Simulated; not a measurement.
System: GaAs, space group P6_3mc (No. 186).

Structure:
```xyz
4
Lattice="3.9881 0.0000 0.0000 -1.9941 3.4538 0.0000 0.0000 0.0000 6.5751" Properties=species:S:1:pos:R:3 pbc="T T T"
Ga    0.0000    2.3026    6.5752
Ga    1.9941    1.1513    3.2877
As    0.0000    2.3026    2.4590
As    1.9941    1.1513    5.7466
```

Calculation: proper piezoelectric stress tensor of an insulator from Berry phases at small strains, Voigt columns xx yy zz yz xz xy, Cartesian axes of the cell vectors; plane waves with PAW datasets, Γ-centred k mesh. Level: PBEsol, no spin polarisation.

wave cutoff 420 eV; k mesh 12×12×6; occupations fixed; pressure 0 GPa; ions relaxed; strain amplitude 0.002.

What does the calculation give for the piezoelectric tensor e in Voigt notation?

The largest component is e33 = −0.302 C/m². Five components exceed 1 % of the largest: e15 = 0.080, e24 = 0.080, e31 = 0.071, e32 = 0.071, e33 = −0.302 C/m².

```
      xx     yy      zz     yz     xz     xy
x  0.000  0.000   0.000  0.000  0.080  0.000
y  0.000  0.000   0.000  0.080  0.000  0.000
z  0.071  0.071  -0.302  0.000  0.000  0.000
```

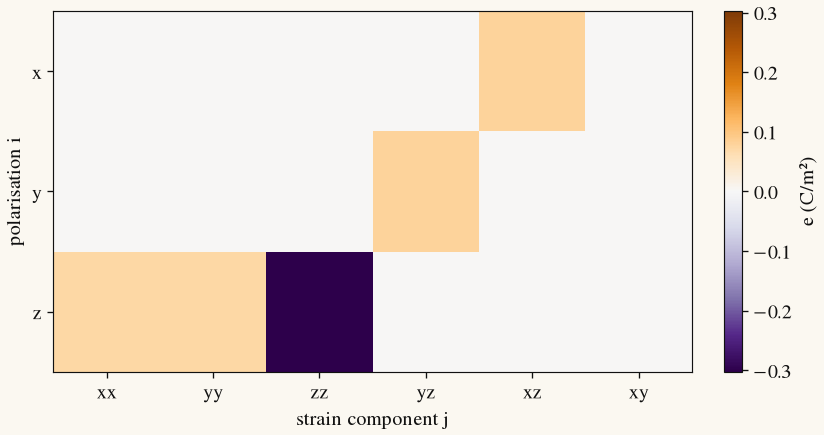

Note: a crossing between the sampled k points may be missed.

Time and hardware: the PBEsol elastic-constant run behind this (4 atoms in its input) took 7.9 min (wall time) on one thread of AMD EPYC 9R45 (Zen 5), with a peak memory of 1.3 GiB. Command: `dft run input.yaml --threads 1 --pin off --max-ram 3072MiB --backend cpu --events-out ev --progress --plain --runs-dir out`. The host was shared with other jobs. The program was a development build.
